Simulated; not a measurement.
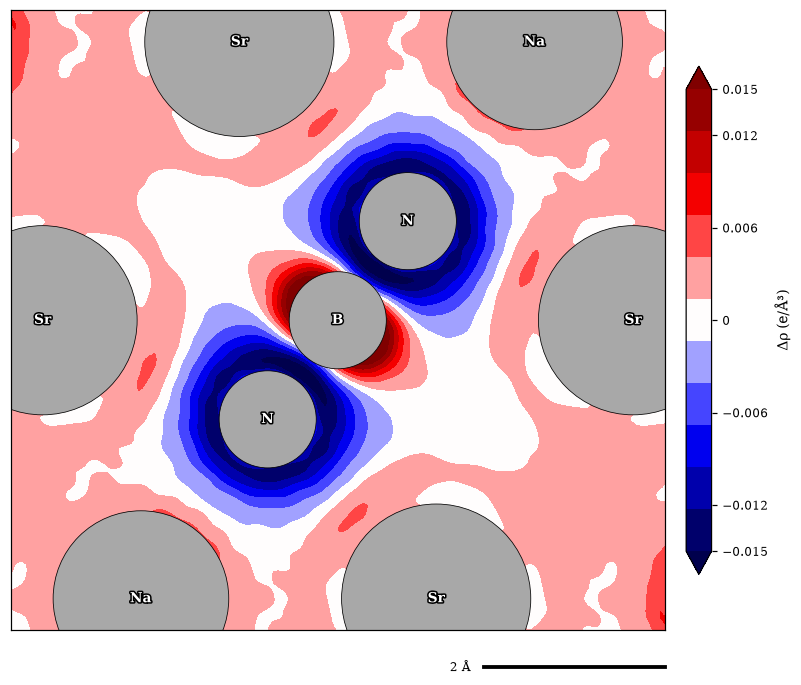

NaSr$_{4}$B$_{3}$N$_{6}$. Difference of the valence pseudo-densities of two functionals at the same geometry, on the (010) plane of the calculation cell: PBE less r2SCAN.

Both computed with an electronic-structure code (plane waves, PAW), on the same k-point mesh. Grey discs cover the atomic cores.

```
Na Sr B N
1.0
    -3.78400    3.78400    3.78400
     3.78400   -3.78400    3.78400
     3.78400    3.78400   -3.78400
Na Sr B N
1 4 3 6
Direct
  0.00000 0.00000 0.00000
  0.50000 0.50000 0.50000
  0.50000 0.00000 0.00000
  0.00000 0.00000 0.50000
  0.00000 0.50000 0.00000
  0.00000 0.50000 0.50000
  0.50000 0.00000 0.50000
  0.50000 0.50000 0.00000
  0.00000 0.32199 0.32199
  0.32199 0.00000 0.32199
  0.00000 0.67801 0.67801
  0.67801 0.00000 0.67801
  0.32199 0.32199 0.00000
  0.67801 0.67801 0.00000
```

### Where does the change of functional move the electrons?

Against r2SCAN, PBE gives less density around N (−0.012 e/Å³ on average at 0.8 Å from the nucleus) and a change of −0.017 e/Å³ at the midpoint of B–N.

Cost: of two timed runs behind this (inputs of 14 atoms), the shorter took 12 s of wall time and the longer 30 s, on one thread of Arm Neoverse V2 (where recorded). Some hosts were shared, and the program was a development build.
